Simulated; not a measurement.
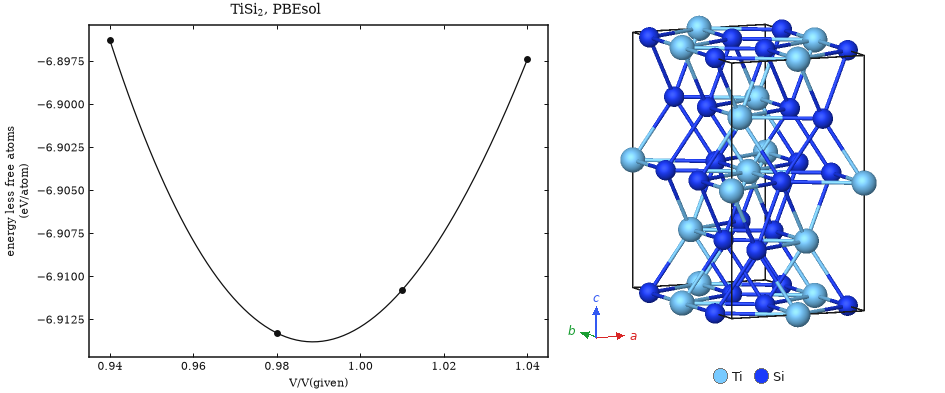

Plotted: energy less free atoms against V/V(given) for TiSi₂, space group Fddd (No. 70). The conventional cell is drawn beside the plot.

Starting cell:
```
CELL_PARAMETERS angstrom
0.00000 4.11800 4.26150
2.38650 0.00000 4.26150
2.38650 4.11800 0.00000
ATOMIC_POSITIONS crystal
Ti 0.75000 0.75000 0.75000
Ti 0.50000 0.50000 0.50000
Si 0.08300 0.41700 0.08300
Si 0.41700 0.08300 0.41700
Si 0.16700 0.83300 0.16700
Si 0.83300 0.16700 0.83300
```

Method: periodic Kohn-Sham DFT of a crystal at fixed atoms, scaled to the stated factor times the given cell, energy less spherical unpolarised free atoms. Level: PBEsol.

method all-electron LAPW; relativity scalar; k mesh 8×8×8; occupations Fermi–Dirac; smearing width 0.08 eV; basis error target 0.5 (meV/atom); nucleus Gaussian.

V(given) is 13.96 Å³/atom.

**Where is the energy less free atoms lowest, and are there other minima?**

The lowest computed point is at V/V(given) 0.98 (−6.9133 eV/atom), and no other minimum shows among the points.

Keep in mind: the atomic fractions, and in a volume scan the shape, are frozen while scaling, which makes layered, chain and framework solids too stiff.

The computed values:

```json
{"V/V(given)": "0.94", "energy less free atoms (eV/atom)": "-6.8963"}
{"V/V(given)": "0.98", "energy less free atoms (eV/atom)": "-6.9133"}
{"V/V(given)": "1.01", "energy less free atoms (eV/atom)": "-6.9108"}
{"V/V(given)": "1.04", "energy less free atoms (eV/atom)": "-6.8974"}
```

Run times: 4 timed runs behind this (inputs of 6 atoms) took 41 to 44 s of wall time each, on 2 threads of Arm Neoverse V2. Launch command: `dft run input.yaml --threads 2 --pin off --max-ram 8192MiB --backend cpu --events-out ev --progress --plain --runs-dir out`. The hosts were shared, so the times are rough. The program was a development build.
